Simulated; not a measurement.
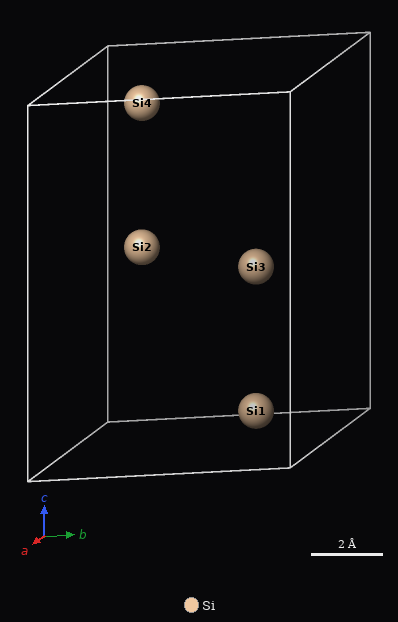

The structure as given in the input (ball-and-stick view of the cell of the calculation, seen slightly off an axis; atoms are numbered from 1 in the order of the input). An atom can appear more than once, as a periodic image.

# Si: a failed or faulty run and its cure

System: Si (4 atoms in the cell).
Method of run A: DFT, PBE, plane waves, PAW, PAW set soft_1, no spin polarisation.

The structure derives from a Materials Project entry. Some settings of this run were made unusual or wrong on purpose. Text and figures count atoms from 1; the logs count them from 0 in places.

## The input, run A
```yaml
crystal:
  lattice:
    - [7.62336611, 0.0, 0.0]
    - [-3.81168305, 6.60202871, 0.0]
    - [0.0, 0.0, 10.96087579]
  atoms:
    - { symbol: Si, position: [0.3333333333, 0.6666666667, 0.058218561] }
    - { symbol: Si, position: [0.6666666667, 0.3333333333, 0.558218561] }
    - { symbol: Si, position: [0.3333333333, 0.6666666667, 0.441781439] }
    - { symbol: Si, position: [0.6666666667, 0.3333333333, 0.941781439] }
basis:
  ecutwfc: 420
kpoints:
  mp_grid: { grid: [12, 12, 6] }
hamiltonian:
  xc: pbe
  pseudopotentials: { kind: paw, paw: { folder: soft_1 } }
scf:
  occupations: { method: gaussian, width: 0.05 }
  max_iter: 50
output:
  forces: true
  eigenvalues: true
  stress: true
```

Command:
```bash
dft run input.yaml --threads 2 --pin off --max-ram 4096MiB --backend cpu --events-out ev --progress --plain --runs-dir out
```

Hardware: 2 threads of Arm Neoverse N1, 98 GiB of memory available, shared host.

## Output, shortened to warnings, some set-up lines, iterations and results (run A)
```
Basis set: ecut = 420 eV, 10831 PW (Γ), exchange–correlation on 108×108×150 points (8 copies of the dense FFT grid, shifted against one another)
Symmetry: 24 space group operations
k-points: 76 of 864
Initial density: superposition of atomic densities (chi_scale 0.1, normalization cell)
[...]
SCF iter   1: F=—  HF=-2525.820981 eV  |F-HF|=—  |Δ(HF+E_count)|=         —  Δρ=5.24e-3  dr2=3.20e-1  ethr=3.10e-3  ⟨swp⟩=5.5  Hψ=4817  notcnv=0
SCF iter   2: F=—  HF=-2525.794326 eV  |F-HF|=—  |Δ(HF+E_count)|=   2.67e-2  Δρ=2.16e-3  dr2=5.23e-2  ethr=2.00e-3  ⟨swp⟩=1.6  Hψ=1662  notcnv=0
SCF iter   3: F=—  HF=-2525.801071 eV  |F-HF|=—  |Δ(HF+E_count)|=   6.74e-3  Δρ=1.10e-3  dr2=1.36e-2  ethr=3.27e-4  ⟨swp⟩=3.0  Hψ=1784  notcnv=0
SCF iter   4: F=—  HF=-2525.800560 eV  |F-HF|=—  |Δ(HF+E_count)|=   5.11e-4  Δρ=2.34e-4  dr2=7.49e-4  ethr=8.51e-5  ⟨swp⟩=2.0  Hψ=1539  notcnv=0
SCF iter   5: F=—  HF=-2525.800623 eV  |F-HF|=—  |Δ(HF+E_count)|=   6.28e-5  Δρ=6.12e-5  dr2=5.84e-5  ethr=4.68e-6  ⟨swp⟩=2.0  Hψ=1490  notcnv=0
SCF iter   6: F=—  HF=-2525.800595 eV  |F-HF|=—  |Δ(HF+E_count)|=   2.75e-5  Δρ=2.50e-5  dr2=5.94e-6  ethr=3.65e-7  ⟨swp⟩=2.2  Hψ=1481  notcnv=0
SCF iter   7: F=—  HF=-2525.800595 eV  |F-HF|=—  |Δ(HF+E_count)|=  4.88e-10  Δρ=6.21e-6  dr2=2.95e-7  ethr=3.72e-8  ⟨swp⟩=2.8  Hψ=1606  notcnv=0
SCF iter   8: F=-2525.800595 eV  HF=-2525.800595 eV  |F-HF|=7.27e-9  |Δ(HF+E_count)|=   2.22e-7  Δρ=8.85e-7  dr2=7.39e-9  ethr=6.25e-10  ⟨swp⟩=7.1  Hψ=5012  notcnv=0
SCF 1 converged in 8 iterations: F = -2525.800595 eV  dr2 = 7.39e-9
SCF converged after 8 iterations
Free energy (F): -2525.800595 eV
Harris-Foulkes:  -2525.800595 eV  (|F-HF|=7.27e-9)
Internal energy: -2525.780321 eV  (E = F + TS)
E sigma→0 (E₀):  -2525.790458 eV
Entropy (-TS):   -0.020275 eV (-5.069 meV/atom)
Fermi energy:    -2.843997 eV
--- Per-component energies (eV) ---
  E_band       = -98.289183
  E_kinetic    = 129.304455
  E_local      = -366.508763  (includes V_loc(G=0)·N_el)
  E_nonlocal   = 90.002305
  E_hartree    = 105.670915
  E_xc         = -204.716532
  E_vxc        = -161.450131  (∫ρ·V_xc dr)
  E_paw        = -2040.608828  (= ΣΔE_a)
  E_vpaw       = -0.979191  (= ΣTr[D̂ρ^β])
  E_aug_tail   = 0.000197  (compensation charges beyond the density's cutoff)
  E_ewald      = -238.924069
  E_smearing   = -0.020275  (= −TS)
  E_closure    = 0.000000  (closes the sum)
  Σ components = -2525.800595   (vs F -2525.800595, Δ=0.00e0)
--- Forces (eV/Å), atoms counted from 1 ---
  atom   1  Si    -0.00000000     0.00000000     0.42204149
  atom   2  Si     0.00000000    -0.00000000     0.42204149
  atom   3  Si    -0.00000000     0.00000000    -0.42204149
  atom   4  Si     0.00000000    -0.00000000    -0.42204149
  max |Σ_I F_I| component: 1.11e-16 eV/Å
--- Stress (GPa, compression-positive) ---
       -1.532358      -0.000000       0.000000
       -0.000000      -1.532358       0.000000
        0.000000       0.000000      -2.081364
  P = ⅓ Tr σ = -1.7154 GPa (-17.154 kbar)
```

What went wrong, and how is the input to be mended?

A setting was made wrong on purpose: a lattice typed in bohr (`crystal.lattice`). Numbers in bohr are read as ångström, so the cell is 1.89 times too large and the atoms hardly bond. The program still converged; that alone doesn't make its numbers results for the intended system.

A run of the same system that converges differs from this input as follows (lines with − go, lines with + come):
```diff
-    - [7.62336611, 0.0, 0.0]
-    - [-3.81168305, 6.60202871, 0.0]
-    - [0.0, 0.0, 10.96087579]
+    - [4.0341116679, 0.0, 0.0]
+    - [-2.0170558339, 3.4936431861, 0.0]
+    - [0.0, 0.0, 5.800245756]
-  max_iter: 50
```

## Output, shortened to warnings, some set-up lines, iterations and results (run B)
```
Basis set: ecut = 420 eV, 1627 PW (Γ), exchange–correlation on 54×54×80 points (8 copies of the dense FFT grid, shifted against one another)
Symmetry: 24 space group operations
k-points: 76 of 864
Initial density: superposition of atomic densities (chi_scale 0.1, normalization cell)
[...]
SCF iter   1: F=—  HF=-2543.015602 eV  |F-HF|=—  |Δ(HF+E_count)|=         —  Δρ=4.65e-2  dr2=1.72e0  ethr=3.10e-3  ⟨swp⟩=7.1  Hψ=7229  notcnv=0
SCF iter   2: F=—  HF=-2542.620061 eV  |F-HF|=—  |Δ(HF+E_count)|=   3.96e-1  Δρ=1.97e-2  dr2=2.56e-1  ethr=3.10e-3  ⟨swp⟩=3.2  Hψ=2429  notcnv=0
SCF iter   3: F=—  HF=-2542.575368 eV  |F-HF|=—  |Δ(HF+E_count)|=   4.47e-2  Δρ=2.07e-3  dr2=2.29e-3  ethr=1.60e-3  ⟨swp⟩=2.4  Hψ=1312  notcnv=0
SCF iter   4: F=—  HF=-2542.575829 eV  |F-HF|=—  |Δ(HF+E_count)|=   4.61e-4  Δρ=1.72e-4  dr2=1.98e-5  ethr=1.43e-5  ⟨swp⟩=2.4  Hψ=1582  notcnv=0
SCF iter   5: F=—  HF=-2542.575775 eV  |F-HF|=—  |Δ(HF+E_count)|=   5.40e-5  Δρ=4.62e-5  dr2=1.13e-6  ethr=1.23e-7  ⟨swp⟩=2.2  Hψ=1487  notcnv=0
SCF iter   6: F=-2542.575777 eV  HF=-2542.575777 eV  |F-HF|=2.74e-9  |Δ(HF+E_count)|=   2.35e-6  Δρ=2.54e-6  dr2=8.82e-9  ethr=6.25e-10  ⟨swp⟩=7.1  Hψ=5319  notcnv=0
SCF 1 converged in 6 iterations: F = -2542.575777 eV  dr2 = 8.82e-9
SCF converged after 6 iterations
Free energy (F): -2542.575777 eV
Harris-Foulkes:  -2542.575777 eV  (|F-HF|=2.74e-9)
Internal energy: -2542.575459 eV  (E = F + TS)
E sigma→0 (E₀):  -2542.575618 eV
Entropy (-TS):   -0.000318 eV (-0.079 meV/atom)
Fermi energy:    6.107755 eV
--- Per-component energies (eV) ---
  E_band       = 16.458620
  E_kinetic    = 162.061168
  E_local      = -105.358270  (includes V_loc(G=0)·N_el)
  E_nonlocal   = 91.110788
  E_hartree    = 32.611029
  E_xc         = -225.330076
  E_vxc        = -190.308397  (∫ρ·V_xc dr)
  E_paw        = -2046.169196  (= ΣΔE_a)
  E_vpaw       = -6.268091  (= ΣTr[D̂ρ^β])
  E_aug_tail   = 0.000147  (compensation charges beyond the density's cutoff)
  E_ewald      = -451.501049
  E_smearing   = -0.000318  (= −TS)
  E_closure    = -0.000000  (closes the sum)
  Σ components = -2542.575777   (vs F -2542.575777, Δ=0.00e0)
--- Forces (eV/Å), atoms counted from 1 ---
  atom   1  Si     0.00000000    -0.00000000    -1.10283687
  atom   2  Si    -0.00000000     0.00000000    -1.10283687
  atom   3  Si     0.00000000    -0.00000000     1.10283687
  atom   4  Si    -0.00000000     0.00000000     1.10283687
  max |Σ_I F_I| component: 2.22e-16 eV/Å
--- Stress (GPa, compression-positive) ---
       -8.208096       0.000000       0.000000
       -0.000000      -8.208096       0.000000
        0.000000       0.000000      21.478627
  P = ⅓ Tr σ = 1.6875 GPa (16.875 kbar)
```

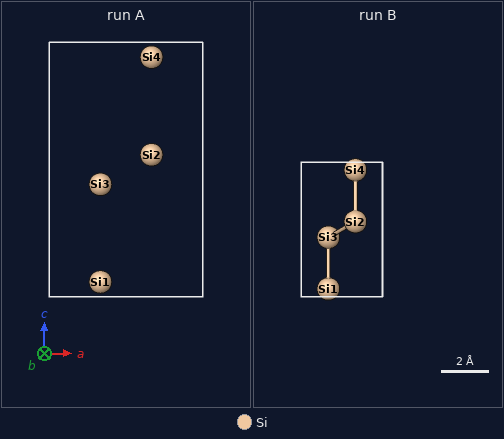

The two input geometries at one scale (ball-and-stick view of the cell of the calculation, along the b axis). The atoms keep their places relative to the cell (all moves are under 0.005 Å). The drawn cell changes as follows: a = b 7.623 → 4.034 Å (−47.1 %), c 10.961 → 5.800 Å (−47.1 %); the volume changes by −85.2 %. Among the contacts that change: Si1–Si4 4.583 → 2.425 Å, Si1–Si3 4.204 → 2.225 Å.

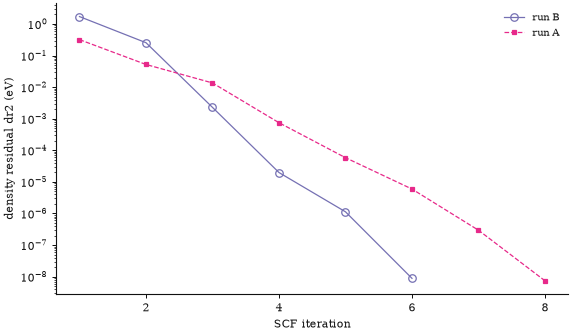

Convergence of the two runs: density residual dr2 against the SCF iteration. Run B takes 6 iterations in all, and run A takes 8.

## The two runs side by side

```tsv
quantity	run A	run B
outcome	converged	converged
free energy per atom (eV)	−631.4501	−635.6439
energy per atom, smearing taken to zero (eV)	−631.4476	−635.6439
gap on the mesh (eV)	0.00	0.00
pressure (GPa)	−1.72	1.69
volume per atom (Å³)	137.91	20.44
largest force (eV/Å)	0.422	1.103
SCF iterations	8	6
irreducible k-points	76	76
plane waves at Γ	10831	1627
wall time (shared host)	27 s	3.7 s
```

With the same functional and potentials, run B lies 4193.8 meV per atom lower. The pressure goes from −1.72 to 1.69 GPa. The largest force goes from 0.422 to 1.103 eV/Å. The volume per atom goes from 137.91 to 20.44 Å³. The SCF takes 6 iterations against 8. The plane waves at Γ go from 10831 to 1627. On the same kind of shared host run B took about 0.14 times as long.
